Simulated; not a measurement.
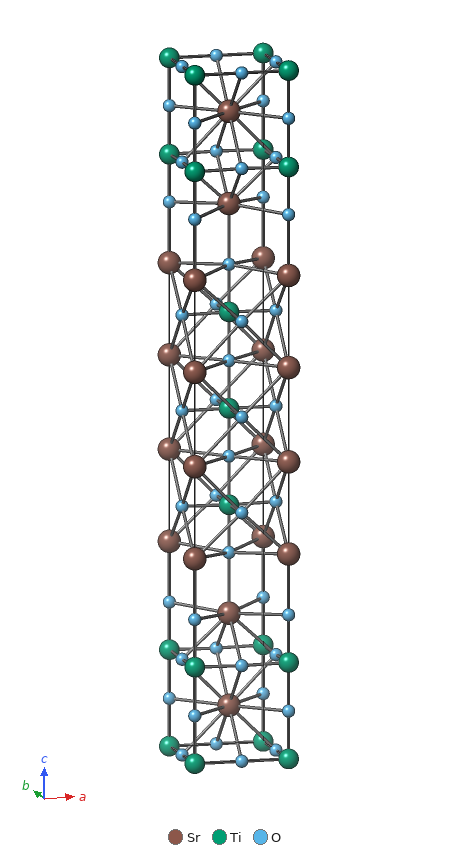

Ball-and-stick drawing of the structure, looking slightly off an axis. One conventional unit cell is outlined, and atoms on its boundary appear in each equivalent place.

Sr4Ti3O10, space group I4/mmm (No. 139), a = 3.90 Å, b = 3.90 Å, c = 28.15 Å, α = 90.00°, β = 90.00°, γ = 90.00°.

Setup: DFT, PBE with spin-orbit coupling, plane waves, PAW; E_cut = 420 eV, k-points about 0.23 Å⁻¹ apart, no moments seeded, so the run stays non-magnetic, spinor wavefunctions.

Does it come out as a metal, or with a gap?

Answer. A semiconductor at this level, with a gap of 1.89 eV, indirect; the smallest direct gap is 2.19 eV.

What is the pressure at this volume?

Answer. The computed pressure is 3.6 GPa (compressed: it would expand).

The cell started as a structure listed in the Materials Project. Earlier steps of the study may have refined or changed the cell and positions. It was the input of a calculation with the program.

The run behind this (17 atoms in its input) needed 27 s on one NVIDIA H100 GPU, with 4 threads of AMD EPYC 7R13 (Zen 3). The host was shared with other jobs. The program was a development build.
